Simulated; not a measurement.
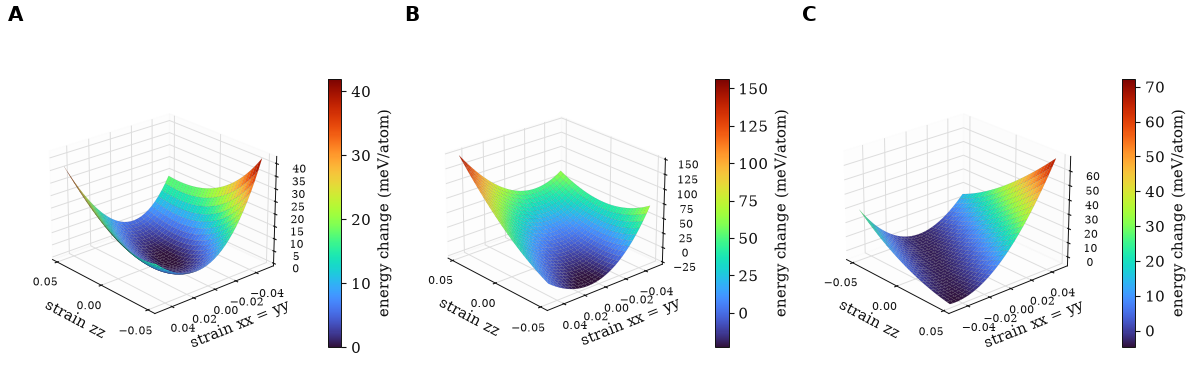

Each panel shows the map of the energy change over strain zz and strain xx = yy for one of these solids: Ca, Im-3m (No. 229), 45.0 Å³/atom; LiCl, Fm-3m (No. 225), 16.9 Å³/atom; SbAs, R-3m (No. 166), 25.3 Å³/atom.

How it was computed, with an electronic-structure code: biaxial strain in the xy plane and strain along z of a crystal, fractional coordinates fixed, by plane-wave density functional theory with PAW datasets, free energies less that of the undisturbed cell, pressure positive in compression. Level: r2SCAN, no spin polarisation.

> Match the panels to the solids.

A is LiCl (energy change from 0.00 meV/atom to 41.91 meV/atom); B is SbAs (energy change from −23 meV/atom to 156 meV/atom); C is Ca (energy change from −4.77 meV/atom to 72.23 meV/atom).

For Ca, limits of the calculation: reference crystal is not relaxed.

For LiCl, limits of the calculation: reference crystal is not relaxed.

For SbAs, limits of the calculation: reference crystal is not relaxed.

Run times: 73 of the runs behind this (r2SCAN single point) needed 2.2 to 33 s of wall time each (median 17 s), on one thread of Arm Neoverse N1 or Arm Neoverse V1. The hosts were shared with other jobs. The program was a development build.
